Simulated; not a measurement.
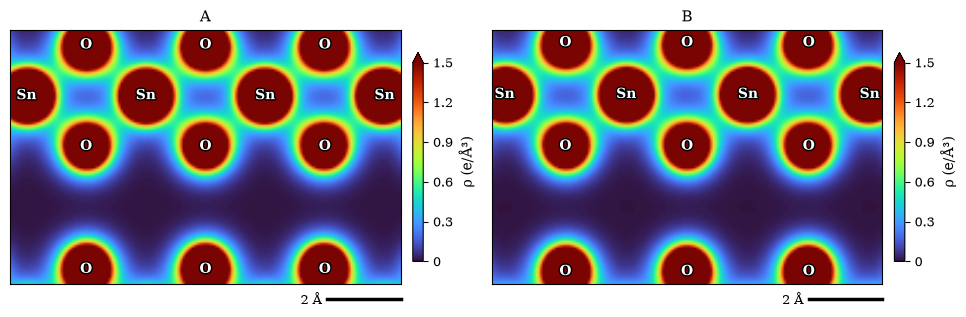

SnO₂. The valence pseudo-density of two cells that differ in size, on the (011) plane of each (indices in the axes of the calculation cell), at one length scale and on one colour scale; one has 14.5 and the other 15.4 Å³ an atom.

Computed with Kohn-Sham DFT of a periodic cell, r2SCAN, built-in PAW.

Core electrons are frozen (PAW), and the valence fields are smoothed inside the atomic spheres.

Question: Which panel shows the smaller cell, and what does the compression change?

Answer: Panel A is the smaller cell, by 6 % in volume. From the larger cell to the smaller, the shortest Sn–O contact goes from 2.17 to 2.13 Å, and the density at its midpoint from 0.55 to 0.59 e/Å³; the pressure goes from −14 to −7 GPa; the Kohn–Sham gap goes from 2.0 eV to 2.4 eV.

Cost: of two timed runs behind this (r2SCAN single point; inputs of 3 atoms), the shorter needed 6.7 s of wall time and the longer 6.9 s, on 2 threads of Arm Neoverse V2. The hosts were shared with other jobs. The program was a development build.
